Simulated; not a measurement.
BaF₂: single-point calculation

BaF₂ (Fm-3m, 9 atoms in the cell), computed with DFT PBE, scalar-relativistic, plane waves, PAW, no spin polarisation.

The structure derives from a Materials Project entry. It belongs to a series of runs on one base structure; here: band edges sought over the zone. Figures and captions count atoms from 1; the log counts them from 0 in places.

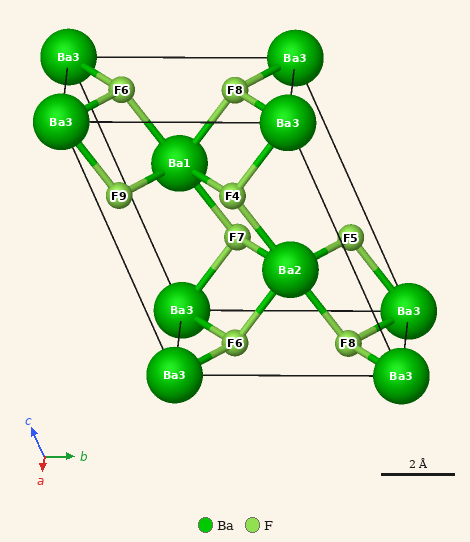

Fig. 1: The structure (ball-and-stick view of the cell of the calculation, seen at an oblique angle; atoms are numbered from 1 in the order of the input). An atom can appear more than once, as a periodic image. Near neighbours in the periodic cell (some may lie outside the picture): Ba has 8 F at 2.70 Å; F has 4 Ba at 2.70 Å.

Input:
```yaml
crystal:
  lattice:
    - [0.0, 3.1229145899, -3.1229145899]
    - [6.2458291798, 0.0, 0.0]
    - [-3.1229145899, -6.2458291798, -3.1229145899]
  atoms:
    - { symbol: Ba, position: [0.3333333333, 0.3333333333, 0.6666666667] }
    - { symbol: Ba, position: [0.6666666667, 0.6666666667, 0.3333333333] }
    - { symbol: Ba, position: [1.0, 1.0, 0.0] }
    - { symbol: F, position: [0.8333333333, 0.5833333333, 0.6666666667] }
    - { symbol: F, position: [0.1666666667, 0.9166666667, 0.3333333333] }
    - { symbol: F, position: [0.5, 0.25, 0.0] }
    - { symbol: F, position: [0.1666666667, 0.4166666667, 0.3333333333] }
    - { symbol: F, position: [0.5, 0.75, 0.0] }
    - { symbol: F, position: [0.8333333333, 0.0833333333, 0.6666666667] }
basis:
  ecutwfc: 420
kpoints:
  mp_grid: { grid: [6, 6, 6] }
  band_path: { path: [VBM, CBM], npoints: 2 }
hamiltonian:
  xc: pbe
scf:
  occupations: { method: gaussian, width: 0.02 }
output:
  forces: true
  stress: true
  eigenvalues: true
checkpoint:
  read: start.run
  write: ck
  compress: false
  write_wavefunctions: false
  write_every: 100000
```

Command:
```bash
dft run input.yaml --threads 2 --pin off --max-ram 5120MiB --backend cpu --events-out ev --progress --plain --runs-dir out
```

What the program printed:
```
Engine: dft, x86_64-unknown-linux-gnu
Pseudopotentials: kind: paw
Pseudopotential: Ba, paw, valence charge 10, recommended cutoff 420 eV (normal), Ba.paw
Pseudopotential: F, paw, valence charge 7, recommended cutoff 420 eV (normal), F.paw
Functional definition: PBE
  parameter kappa = 0.804
  parameter beta = 0.06672455060314922
  exchange = pbe_x(kappa = kappa, mu = beta*pi^2/3)
  correlation = pbe_c(beta = beta)
Crystal: 9 atoms, lattice volume = 182.739 Å³
Basis set: ecut = 420 eV, 3635 PW (Γ), exchange–correlation on 60×90×108 points (8 copies of the dense FFT grid, shifted against one another)
Bands: 45, of which v1, the nominal top of the filled ones, is band 36 counted from 1 (35 counted from 0)
Symmetry: 24 space group operations
Space group: Fm-3m (ITA 225), of the structure as read, at distance tolerance 5.7e-5 Å
k-points: 46 of 216
Non-local potential: Ba, projectors of the file, l = 0: 3, l = 1: 2, l = 2: 2, l = 3: 2
Non-local potential: F, projectors of the file, l = 0: 2, l = 1: 2, l = 2: 1
PAW form: soft (Blöchl's): semilocal exchange-correlation on the pseudo side does not see the compensation charge
PAW one-centre angular grid: Ba, 194 points (default); XC on 64 Gauss nodes
PAW one-centre angular grid: F, 110 points (default); XC on 64 Gauss nodes
Initial density: read from a saved state, or passed on in memory by an earlier SCF of this step, an earlier step, the calling program or the single point that the run made first
Initial wavefunctions: pseudopotential atomic-orbital guess
Functional: x = pbe(κ = 0.804, μ = 0.2195149727645171), c = pbe(β = 0.06672455060314922)
iter 1 solved again at ethr=4.69e-7 eV; its pass at ethr=3.10e-3 eV (dr2=3.38e-4 eV) is discarded
SCF iter   1: F=—  HF=-22717.228649 eV  |F-HF|=—  |Δ(HF+E_count)|=         —  Δρ=9.88e-7  dr2=2.03e-9  ethr=4.69e-7  ⟨swp⟩=3.0  Hψ=15779  notcnv=0
eigensolver tolerance schedule: the retry pair's looser diagonalisation over-reported the residual by 166161.33 of it (diagonalisation noise at an unbounded share of the residual, at the tolerance the schedule requests for it); recorded, not acted on — ethr = c·dr2/N_el stays at c = 1.0e-1
preconditioner: auto → Resta (q_TF=auto, 2.336 Å⁻¹)  ε∞=3.0  [insulator: Δε(μ)=6.729 eV  Ē_g=16.288 eV  σ=0.020 eV  W_gap=1.00  n_scr=38 (ndim 8)  ℏωp=23.3 eV  f_vac=0.137  D(μ)=0.00/eV (n_scr^D=0)  ε∞_Penn≈3.0]
SCF iter   2: F=—  HF=-22717.228566 eV  |F-HF|=—  |Δ(HF+E_count)|=   8.30e-5  Δρ=1.59e-6  dr2=2.82e-9  ethr=2.82e-12  ⟨swp⟩=8.7  Hψ=10376  notcnv=0
SCF iter   3: F=-22717.228566 eV  HF=-22717.228566 eV  |F-HF|=1.20e-10  |Δ(HF+E_count)|=  4.98e-10  Δρ=6.64e-7  dr2=5.18e-10  ethr=2.82e-12  ⟨swp⟩=1.1  Hψ=5152  notcnv=0
SCF 1 converged in 3 iterations: F = -22717.228566 eV  dr2 = 5.18e-10
  greatest PAW one-centre occupation: 0.955 electrons in one spin orbital (limit 2), on the Ba atom at site 2 (counted from 0), in its partial waves of l = 0
NSCF: frozen V_eff on 46 k-points
NSCF: frozen V_eff on 46 k-points
NSCF: frozen V_eff on 46 k-points
NSCF: frozen V_eff on 46 k-points
NSCF: frozen V_eff on 46 k-points
NSCF: frozen V_eff on 9 k-points
NSCF: frozen V_eff on 14 k-points
NSCF: frozen V_eff on 27 k-points
NSCF: frozen V_eff on 21 k-points
NSCF: frozen V_eff on 31 k-points
NSCF: frozen V_eff on 15 k-points
NSCF: frozen V_eff on 20 k-points
NSCF: frozen V_eff on 3 k-points
SCF converged after 3 iterations
Free energy (F): -22717.228566 eV
Harris-Foulkes:  -22717.228566 eV  (|F-HF|=1.20e-10)
Internal energy: -22717.228566 eV  (E = F + TS)
E sigma→0 (E₀):  -22717.228566 eV
Fermi energy:    6.295661 eV
--- Per-component energies (eV) ---
  E_band       = -319.869240
  E_kinetic    = 1749.258410
  E_local      = -4696.515977  (includes V_loc(G=0)·N_el)
  E_nonlocal   = 610.283635
  E_hartree    = 1774.190771
  E_xc         = -989.724419
  E_vxc        = -1028.803879  (∫ρ·V_xc dr)
  E_paw        = -16879.516172  (= ΣΔE_a)
  E_vpaw       = -502.486943  (= ΣTr[D̂ρ^β])
  E_aug_tail   = 0.012363  (compensation charges beyond the density's cutoff)
  E_ewald      = -4285.217177
  E_smearing   = -0.000000  (= −TS)
  E_closure    = -0.000000  (closes the sum)
  Σ components = -22717.228566   (vs F -22717.228566, Δ=0.00e0)
--- Forces (eV/Å), atoms counted from 1 ---
  atom   1  Ba     0.00000000     0.00000000    -0.00000000
  atom   2  Ba    -0.00000000     0.00000000    -0.00000000
  atom   3  Ba     0.00000000     0.00000000     0.00000000
  atom   4  F      0.00000520    -0.00000000     0.00000000
  atom   5  F      0.00000520    -0.00000000     0.00000000
  atom   6  F      0.00000520    -0.00000000     0.00000000
  atom   7  F     -0.00000520     0.00000000    -0.00000000
  atom   8  F     -0.00000520     0.00000000    -0.00000000
  atom   9  F     -0.00000520     0.00000000    -0.00000000
  max |Σ_I F_I| component: 5.06e-19 eV/Å
--- Stress (GPa, compression-positive) ---
        0.016245      -0.000000      -0.000000
        0.000000       0.016143      -0.000008
       -0.000000      -0.000008       0.016143
  P = ⅓ Tr σ = 0.0162 GPa (0.162 kbar)
--- Band table (eV; the first three rows and the last of 46) ---
  k-point 0: bands = ["-20.1117", "-19.8709", "-19.8709", "-16.1754", "-16.1754", "-16.1382", "-16.1382", "-15.9681", "-15.9311", "-5.2381", "-5.2381", "-5.2261", "-5.2261", "-5.0301", "-5.0301", "-4.9778", "-4.9778", "-4.9778", "1.5188", "1.5188", "1.5188", "1.8430", "1.8430", "2.2876", "2.2876", "2.3176", "2.3176", "2.5787", "2.5787", "2.6751", "2.6751", "2.8446", "2.8447", "2.8447", "2.8482", "2.8482", "9.6603", "10.6448", "10.6448", "12.1141", "12.1141", "12.4123", "12.4123", "12.4866", "12.4866"]
  k-point 1: bands = ["-20.0975", "-19.9004", "-19.8576", "-16.2191", "-16.1400", "-16.1245", "-16.1156", "-15.9750", "-15.9494", "-5.2914", "-5.2849", "-5.1757", "-5.1594", "-5.0997", "-5.0003", "-4.9872", "-4.9847", "-4.9411", "1.5492", "1.5610", "1.5966", "1.6676", "2.0177", "2.1355", "2.1443", "2.4340", "2.4702", "2.5445", "2.5804", "2.5944", "2.7369", "2.7546", "2.7780", "2.8234", "2.8546", "2.9148", "9.8479", "10.4035", "10.9366", "12.0719", "12.1346", "12.1800", "12.1869", "12.4914", "12.8983"]
  k-point 2: bands = ["-20.0583", "-19.9470", "-19.8541", "-16.2486", "-16.1120", "-16.0905", "-16.0736", "-15.9977", "-15.9956", "-5.3272", "-5.3254", "-5.1267", "-5.1132", "-5.0957", "-5.0539", "-5.0147", "-5.0061", "-4.8665", "1.5342", "1.6372", "1.6735", "1.8032", "1.9470", "1.9760", "2.2167", "2.3400", "2.5478", "2.5716", "2.5880", "2.6107", "2.6346", "2.6463", "2.7673", "2.7821", "2.8809", "2.9310", "10.2508", "10.3401", "11.1315", "11.9785", "11.9896", "12.0017", "12.1714", "12.3426", "13.1611"]
  k-point 45: bands = ["-19.9131", "-19.8936", "-19.8559", "-16.1878", "-16.1822", "-16.1715", "-16.1669", "-16.0937", "-16.0551", "-5.3476", "-5.2238", "-5.1558", "-5.1247", "-5.1202", "-5.1125", "-5.1094", "-5.0885", "-5.0884", "1.7738", "1.9603", "1.9612", "2.0163", "2.0896", "2.1279", "2.2144", "2.3166", "2.5225", "2.5830", "2.5960", "2.6170", "2.7035", "2.7090", "2.7338", "2.7394", "2.7945", "2.8371", "10.4839", "11.0087", "11.5454", "12.0682", "12.1495", "12.2762", "12.3369", "12.6396", "12.7296"]
```

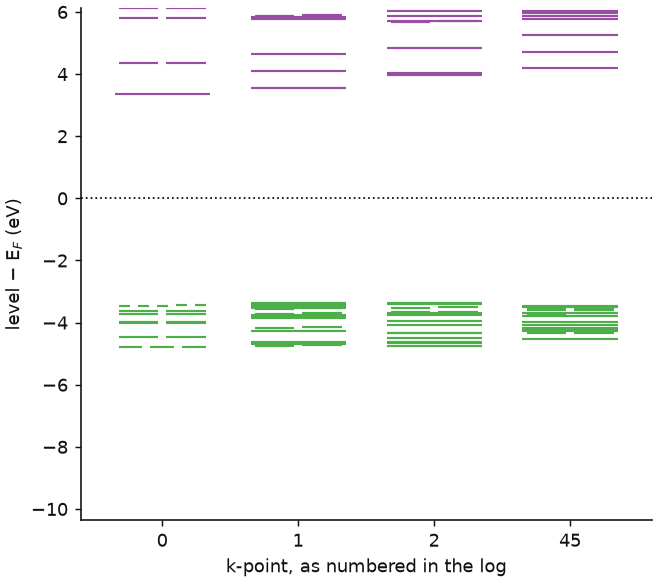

Fig. 2: Kohn–Sham levels near the Fermi level (dotted) at the few k-points that the log prints; levels within 0.02 eV of each other stand side by side. Among these points the highest filled and lowest empty levels are 6.73 eV apart, which is the gap on the mesh.

Key numbers:

- outcome: converged
- space group (tolerance 0.01 Å): Fm-3m (225)
- electrons treated: 72
- free energy: −22717.2286 eV
- Fermi energy: 6.296 eV
- gap on the k-point mesh: 6.73 eV
- gap on the band path: 6.73 eV
- pressure: 0.02 GPa
- largest force (length of the vector): under 0.001 eV/Å
- hardware: 2 threads of AMD EPYC (Zen 5), 32 GiB of memory available, shared host
- wall time: 11 s (CPU time 22 s)
- peak memory: 0.66 GiB
